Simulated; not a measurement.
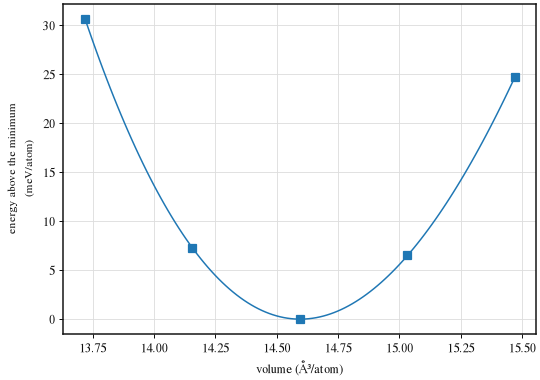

The figure shows the energy above the minimum against volume for Zr₂SN₂, space group P-3m1 (No. 164).

Cell as given: a = 3.618 Å, b = 3.618 Å, c = 6.439 Å, α = 90.00°, β = 90.00°, γ = 120.00°; 5 atoms.

How it was computed, with an electronic-structure code: third-order Birch-Murnaghan fit to density functional energies at scaled volumes of the given relaxed cell, shape and atoms relaxed at each volume; energies count from the fitted minimum; plane waves with PAW datasets, Γ-centred k mesh. Level: r2SCAN, no spin polarisation.

wave cutoff 500 eV; k mesh 9×9×4; occupations Gaussian; smearing width 0.02 eV.

Question: What equilibrium volume and bulk modulus follow from the curve?

Answer: A third-order Birch–Murnaghan fit gives V0 = 14.60 Å³/atom, B0 = 167 GPa and B′ = 4.3.

Keep in mind: odd k mesh can miss points on the zone edge.

The computed values:

| volume (Å³/atom) | energy above the minimum (meV/atom) |
| --- | --- |
| 13.719 | 30.7 |
| 14.157 | 7.3 |
| 14.595 | 0.0 |
| 15.033 | 6.5 |
| 15.471 | 24.7 |

Wall-clock times with 5 atoms in the input, where recorded: r2SCAN cell relaxation, 22 s; r2SCAN fixed-volume relaxation (4 runs), 23 to 33 s each. They ran on one thread (processor not recorded). Each time covers all that its run computed. The program was a development build.
